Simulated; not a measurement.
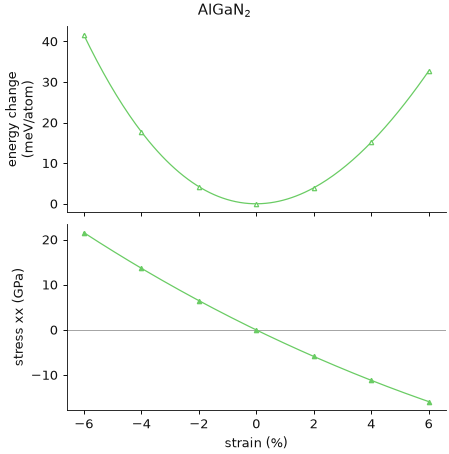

Caption: Energy change and stress xx against strain for AlGaN₂, space group P-4m2 (No. 115).

The energy rises on both sides of the starting structure, which is therefore a minimum along this path. The energy change is 41.63 meV/atom at strain −6 % and 32.67 meV/atom at 6 %; the lowest computed point is at strain 0 % (0.00 meV/atom), in a single well. The stress xx falls from 21.55 GPa at strain −6 % to −15.88 GPa at 6 %, and changes sign near 0 %.

How it was computed, with an electronic-structure code: energy, stress and cell of a relaxed crystal along a series of strains, atoms and what the cell freedom names relaxed within the symmetry; stress is positive in compression; plane waves with PAW datasets, Γ-centred k mesh; energies extrapolated to zero smearing. Level: LDA, no spin polarisation.

- wave cutoff: 420 eV
- k mesh: 8×8×6
- occupations: Gaussian
- smearing width: 0.02 eV
- strain kind: uniaxial along a
- cell freedom: lengths b and c free, angles held

Cell as given: a = 3.115 Å, b = 3.115 Å, c = 4.384 Å, α = 90.00°, β = 90.00°, γ = 90.00°; 4 atoms.

Wall times with 4 atoms in the input: LDA single point, 4.4 s; LDA cell relaxation (6 runs), 45 to 65 s each. They ran on one thread of Intel Xeon 6975P-C (Granite Rapids). Each time covers all that its run computed. The hosts were shared with other jobs. The program was a development build.
